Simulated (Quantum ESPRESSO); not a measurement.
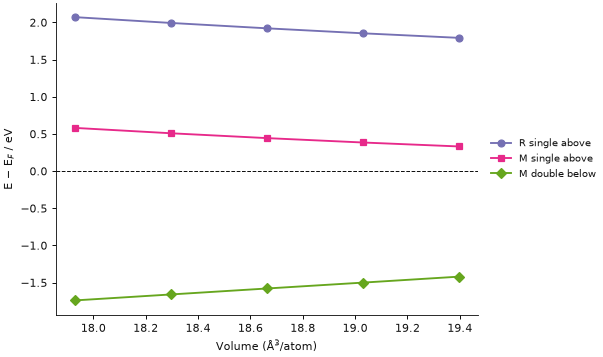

Levels at named k points against volume, from the Fermi level of each run. Each is named by its point, its degeneracy (spin aside) and its side of the Fermi level at the middle volume, where it is the nearest level on that side.

System: CsCl-type AuCd, space group Pm-3m, 2 atoms in the cell. The cell is scaled at fixed shape and fractional positions; at the middle volume, cubic a = 3.342 Å. Quantum ESPRESSO; PBE, SSSP 1.3 efficiency PBE, no spin polarisation, no spin-orbit coupling, 8×8×8 k mesh, 816 eV cutoff, Fermi-Dirac smearing of 0.05 eV.

Q: How does each level move against the Fermi level from 17.93 Å³/atom to 19.40 Å³/atom?

A: R single above goes from +2.07 to +1.79 eV, M single above goes from +0.58 to +0.33 eV and M double below goes from −1.74 to −1.42 eV.

Q: Does any of these levels cross the Fermi level?

A: No: each stays on its side over the whole range; the nearest approach is 0.33 eV.

```csv
volume,R single above (eV),M single above (eV),M double below (eV)
17.93 Å³/atom,2.07,0.58,−1.74
18.30 Å³/atom,1.99,0.51,−1.66
18.66 Å³/atom,1.92,0.44,−1.58
19.03 Å³/atom,1.85,0.38,−1.50
19.40 Å³/atom,1.79,0.33,−1.42
```

Spin-orbit coupling is left out, which matters for Au. The Fermi level is that of this mesh and smearing. The pressure runs from 9 to 0 GPa along the series.

Timing: 5 timed runs behind this (PBE single point; inputs of 2 atoms) took 18 to 21 s of wall time each (median 20 s), on one thread of Arm Neoverse V2. Launch command of the longest: `OMP_NUM_THREADS=1 pw.x -in pw.in > pw.out`. The hosts were shared, so the times are rough. Quantum ESPRESSO was version 7.5.
